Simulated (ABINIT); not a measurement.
## G0W0 calculation of TlBr (part 4 of 4)

Continued. System: TlBr (2 atoms in the cell). Method: Kohn-Sham DFT of a periodic cell, RPBE, unnamed-code PAW PBE default generated set, frozen core, G0W0, no spin polarisation (ABINIT 10.8.3); cutoff 419.06 eV, 4×4×4 k-mesh, fixed occupations. The structure derives from a Materials Project entry. The geometry was changed: volume scaled by 0.96. The settings are looser than a standard set-up, so the numbers are not reference values.

Geometry of the input (Å; fractional positions):
```
0.0000  3.2969  3.2969
3.2969  0.0000  3.2969
3.2969  3.2969  0.0000
Tl 0.0000  0.0000  0.0000
Br 0.5000  0.5000  0.5000
```

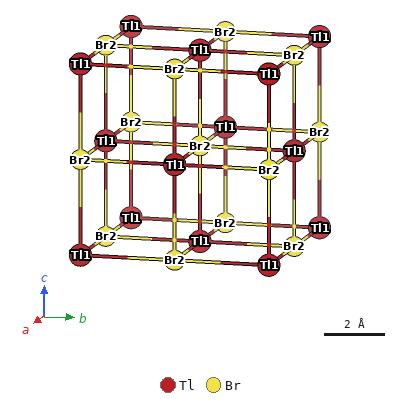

Fig. 1: The input geometry (ball-and-stick view of the cell 4 times as large as that of the calculation, set on its symmetry axes, seen slightly off an axis; atoms are numbered from 1 in the order of the input).

The program's output, continued
```
  ******************************
  **** Atom type    1 ****
  ******************************
  Number of (n,l) elements .......................    7
  Number of (l,m,n) elements .....................   25
  Number of (i,j) elements (packed form) .........   28
  Max L+1 leading to non-zero Gaunt ..............    7
  Max L+1 leading to non-zero Gaunt (pawlcutd) ...    7
  lmn2_size ......................................  325
  lmnmix_sz ......................................  325
  Size of radial mesh ............................ 6248
  Size of radial mesh for partial waves .......... 8001
  Size of radial mesh for [pseudo] core density .. 6248
  Size of radial mesh for [pseudo] kincore density    0
  Size of radial mesh for pseudo valence density . 2501
  No of Q-points for tcorespl/tvalespl/tcoretauspl 3001
  No of Q-points for the radial shape functions ..    0
  Radial shape function type .....................   -1
  shape_lambda ...................................    0
  Use pseudized core density .....................    1
  Option for the use of hat density in XC terms ..    0
  Use DFT+U ......................................    0
  Use Local Exact exchange .......................    0
  Use potential zero .............................    0
  Use spin-orbit coupling ........................    0
  Has Fock  ......................................    2
  Has kij   ......................................    0
  Has tproj ......................................    0
  Has tvale ......................................    1
  Has coretau ....................................    0
  Has vhtnzc .....................................    2
  Has vhnzc ......................................    2
  Has vminushalf .................................    0
  Has nabla ......................................    0
  Has nablaphi ...................................    0
  Has shapefuncg .................................    0
  Has wvl ........................................    0
  Add core energy ................................    0
  beta ........................................ -7.18239795E+01
  1/q d(tNcore(q))/dq for q=0 ................. -9.21529563E+01
  d^2(tNcore(q))/dq^2 for q=0 .................  1.00000000E+00
  1/q d(tNvale(q))/dq for q=0 ................. -7.04775926E+02
  Core-core Fock energy  ...................... -3.65092228E+02
  XC energy for the core density .............. -3.69941905E+02
  Kinetic energy for the core density .........  2.55683084E+04
  EH(n_Zc) .................................... -4.29563103E+04
  Lamb shielding due to core density ..........  0.00000000E+00
  Radius of the PAW sphere ....................  2.63805767E+00
  Compensation charge radius (if >rshp,g(r)=0)   2.16383263E+00

  ******************************
  **** Atom type    2 ****
  ******************************
  Number of (n,l) elements .......................    6
  Number of (l,m,n) elements .....................   18
  Number of (i,j) elements (packed form) .........   21
  Max L+1 leading to non-zero Gaunt ..............    5
  Max L+1 leading to non-zero Gaunt (pawlcutd) ...    5
  lmn2_size ......................................  171
  lmnmix_sz ......................................  171
  Size of radial mesh ............................ 6248
  Size of radial mesh for partial waves .......... 8001
  Size of radial mesh for [pseudo] core density .. 6248
  Size of radial mesh for [pseudo] kincore density    0
  Size of radial mesh for pseudo valence density . 2501
  No of Q-points for tcorespl/tvalespl/tcoretauspl 3001
  No of Q-points for the radial shape functions ..    0
  Radial shape function type .....................   -1
  shape_lambda ...................................    0
  Use pseudized core density .....................    1
  Option for the use of hat density in XC terms ..    0
  Use DFT+U ......................................    0
  Use Local Exact exchange .......................    0
  Use potential zero .............................    0
  Use spin-orbit coupling ........................    0
  Has Fock  ......................................    2
  Has kij   ......................................    0
  Has tproj ......................................    0
  Has tvale ......................................    1
  Has coretau ....................................    0
  Has vhtnzc .....................................    2
  Has vhnzc ......................................    2
  Has vminushalf .................................    0
  Has nabla ......................................    0
  Has nablaphi ...................................    0
  Has shapefuncg .................................    0
  Has wvl ........................................    0
  Add core energy ................................    0
  beta ........................................ -2.77409829E+01
  1/q d(tNcore(q))/dq for q=0 ................. -5.94932116E+01
  d^2(tNcore(q))/dq^2 for q=0 .................  1.00000000E+00
  1/q d(tNvale(q))/dq for q=0 ................. -4.29830910E+02
  Core-core Fock energy  ...................... -8.75734585E+01
  XC energy for the core density .............. -8.89527033E+01
  Kinetic energy for the core density .........  2.68575080E+03
  EH(n_Zc) .................................... -5.15365981E+03
  Lamb shielding due to core density ..........  0.00000000E+00
  Radius of the PAW sphere ....................  2.63805767E+00
  Compensation charge radius (if >rshp,g(r)=0)   2.61084721E+00

--- !SelfEnergy_ee
iteration_state: {dtset: 4, }
kpoint     : [   0.500,    0.000,    0.000, ]
spin       : 1
KS_gap     :    2.222
QP_gap     :    2.456
Delta_QP_KS:    0.234
data: !SigmaeeData |
     Band     E0 <VxcDFT>   SigX SigC(E0)      Z dSigC/dE  Sig(E)    E-E0       E
       10   1.582 -13.803 -15.098   1.579   0.854  -0.172 -13.561   0.242   1.824
       11   3.804  -7.804  -4.299  -2.958   0.869  -0.151  -7.328   0.476   4.280
...

== END DATASET(S) ==============================================================
================================================================================

 -outvars: echo values of variables after computation  --------
            acell      8.8108163470E+00  8.8108163470E+00  8.8108163470E+00 Bohr
           etotal1    -6.4797947368E+01
           etotal3     0.0000000000E+00
           etotal4     0.0000000000E+00
            fcart1    -0.0000000000E+00 -0.0000000000E+00 -0.0000000000E+00
                      -0.0000000000E+00 -0.0000000000E+00 -0.0000000000E+00
            fcart3     0.0000000000E+00  0.0000000000E+00  0.0000000000E+00
                       0.0000000000E+00  0.0000000000E+00  0.0000000000E+00
            fcart4     0.0000000000E+00  0.0000000000E+00  0.0000000000E+00
                       0.0000000000E+00  0.0000000000E+00  0.0000000000E+00
            rprim      0.0000000000E+00  7.0710678120E-01  7.0710678120E-01
                       7.0710678120E-01  0.0000000000E+00  7.0710678120E-01
                       7.0710678120E-01  7.0710678120E-01  0.0000000000E+00
           strten1    -1.1308633781E-04 -1.1308633781E-04 -1.1308633781E-04
                       0.0000000000E+00  0.0000000000E+00  0.0000000000E+00
           strten3     0.0000000000E+00  0.0000000000E+00  0.0000000000E+00
                       0.0000000000E+00  0.0000000000E+00  0.0000000000E+00
           strten4     0.0000000000E+00  0.0000000000E+00  0.0000000000E+00
                       0.0000000000E+00  0.0000000000E+00  0.0000000000E+00
           xangst      0.0000000000E+00  0.0000000000E+00  0.0000000000E+00
                       3.2968735000E+00  3.2968735000E+00  3.2968735000E+00
             xred      0.0000000000E+00  0.0000000000E+00  0.0000000000E+00
                       5.0000000000E-01  5.0000000000E-01  5.0000000000E-01
 Calculation completed.
```

Key numbers

```csv
quantity,value
outcome,converged
space group (tolerance 0.01 Å),Fm-3m (225)
electrons treated,20
quasiparticle gap,2.46 eV
gap on the k-point mesh,2.22 eV
wall time,8.3 min
peak memory,1.3 GiB
```

Notes

Settings noted for this run: diemac set to 2.0. The settings depart from the standard set-up of this series, which can bear on the numbers. Further notes kept with the run: denfgr in sigma seems to produce wrong results. Points of doubt noted for this run: screening on PAW. Spin–orbit coupling is left out, which matters for Tl.

Hardware: one thread of AMD EPYC 7571. The host was shared with other jobs.
